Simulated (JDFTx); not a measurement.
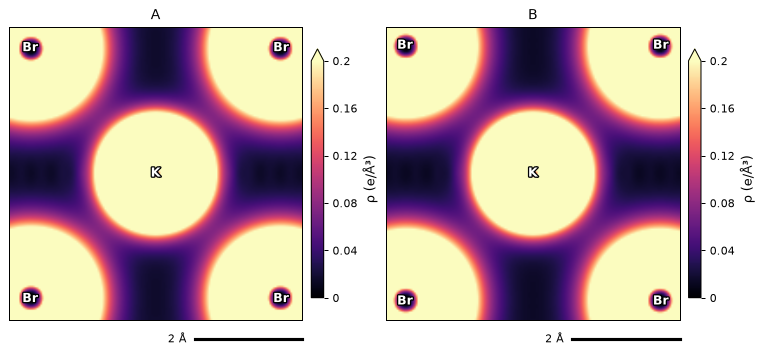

KBr. The valence charge density (pseudo) of two cells that differ in size, on the (101) plane of each (indices in the axes of the calculation cell), at one length scale and on one colour scale; one has 35.9 and the other 38.1 Å³ an atom.

Space group Fm-3m.

All numbers below come from JDFTx 1.7.0 (patched build), Kohn-Sham DFT of a periodic cell, PBEsol, PseudoDojo-SR-PBEsol-0.4.1-standard.

In a pseudopotential calculation such maps are meaningful between the atoms, not at the nuclei.

> Which is the denser cell? Describe the effect of the change.

Panel A is the smaller cell, by 6 % in volume. From the larger cell to the smaller, the shortest K–Br contact goes from 3.36 to 3.30 Å, and the density at its midpoint from 0.08 to 0.09 e/Å³; the pressure goes from −1.0 to −0.3 GPa; the Kohn–Sham gap goes from 4.1 eV to 4.3 eV.

Time and hardware: two timed runs behind this (PBEsol equation of state; inputs of 2 atoms) took 2.2 min of wall time each, on one thread of Intel Xeon Platinum 8259CL (Skylake/Cascade Lake). Launch command: `jdftx -c 1 -i KBr.in -o KBr.out`. The hosts were shared with other jobs.
